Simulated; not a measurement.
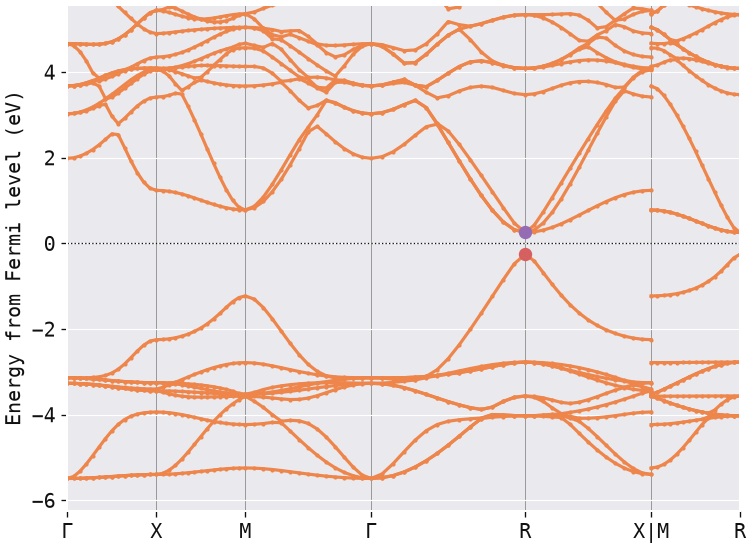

Band structure of cubic perovskite-type CsSnBr₃, space group Pm-3m (No. 221), 5 atoms in the cell (cubic a = 5.839 Å). Method: PBE, built-in PAW, no spin polarisation, no spin-orbit coupling, 5×5×5 k mesh, 420 eV cutoff, Fermi-Dirac smearing of 0.05 eV. Energies are counted from the Fermi level, put mid-gap where there is a gap.

A semiconductor. The gap along this path is 0.51 eV and direct: both edges lie at R. The top valence level at R is a single band, not degenerate (spin aside). The top valence band spans 2.9 eV and the lowest conduction band 2.5 eV. The direct gaps are 5.12 eV at Γ, 0.51 eV at R and 2.01 eV at M.

Spin-orbit coupling is left out, which matters for Sn and Br. LDA, GGA and most meta-GGA functionals understate gaps. The cell is a database's computed one.

The PBE band structure behind this (5 atoms in its input) needed 5 s (wall time) on 2 threads of Intel Xeon Platinum 8488C (Sapphire Rapids), with a peak memory of 0.65 GiB. The host was shared, and the program was a development build.
